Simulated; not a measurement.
System: CaCl₂, space group P4_2/mnm (No. 136).

Input of the run:
```
crystal:
  lattice:
    - [6.3462998116, 0.0, 0.0]
    - [0.0, 6.3462998116, 0.0]
    - [0.0, 0.0, 4.1319593141]
  atoms:
    - { symbol: Ca, position: [0.5, 0.5, 0.5] }
    - { symbol: Ca, position: [0.0, 0.0, 0.0] }
    - { symbol: Cl, position: [0.6967079162, 0.6967079162, 0.0] }
    - { symbol: Cl, position: [0.8032920838, 0.1967079162, 0.5] }
    - { symbol: Cl, position: [0.3032920838, 0.3032920838, 0.0] }
    - { symbol: Cl, position: [0.1967079162, 0.8032920838, 0.5] }
kpoints:
  mp_grid: { grid: [4, 4, 6] }
hamiltonian:
  xc: pbesol
scf:
  occupations: { method: fixed }
phonons:
  method: dfpt
  dielectric: true
  qpoints: [[0, 0, 0]]
  rigid_motions: translations
```

Launched with:
```bash
dft run input.yaml --threads 4 --pin off --max-ram 5529MiB --backend cpu --events-out ev --progress --plain --runs-dir out
```

Computed with an electronic-structure code: perturbation theory at the zone centre of a relaxed insulator, optical modes (intensities summed over a level), dielectric tensors and Born charges, a negative frequency is imaginary, spin-unpolarised plane waves. Level: PBEsol.

| setting | value |
| --- | --- |
| periodic directions | 3 |
| potentials | PAW |
| wave cutoff | 420 eV |
| k mesh | 4×4×6 |

What does the calculation give for the infrared spectrum of the zone-centre phonons?

One mode is imaginary, the softest at 13.4i cm⁻¹, so the structure is dynamically unstable. The strongest infrared line is at 238.6 cm⁻¹, followed by 219.4 (92 % of it), 212.9 (41 % of it) and 78.1 (19 % of it).

```tsv
frequency (cm⁻¹)	degeneracy	infrared ((debye/Å)²/amu)
-13.4	1	0
72.3	1	0
78.1	2	2.43
96.8	1	0
154.8	2	0
206.0	1	0
212.9	2	5.38
219.4	1	11.9
223.2	1	0
238.6	2	13
248.2	1	0
```

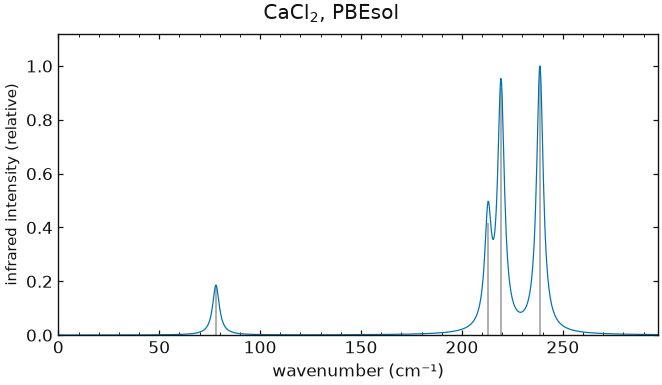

Lines are broadened by Lorentzians of 4 cm⁻¹ full width; the spectrum is scaled to its strongest line. These are zero-field (TO) frequencies; inactive modes don't show. Modes with imaginary frequency are left out of the spectrum.

The PBEsol phonon run behind this needed 20 s of wall time on 4 threads of AMD EPYC 9R45 (Zen 5), with a peak memory of 1.4 GiB. The host was shared, so the time is rough. The program was a development build.
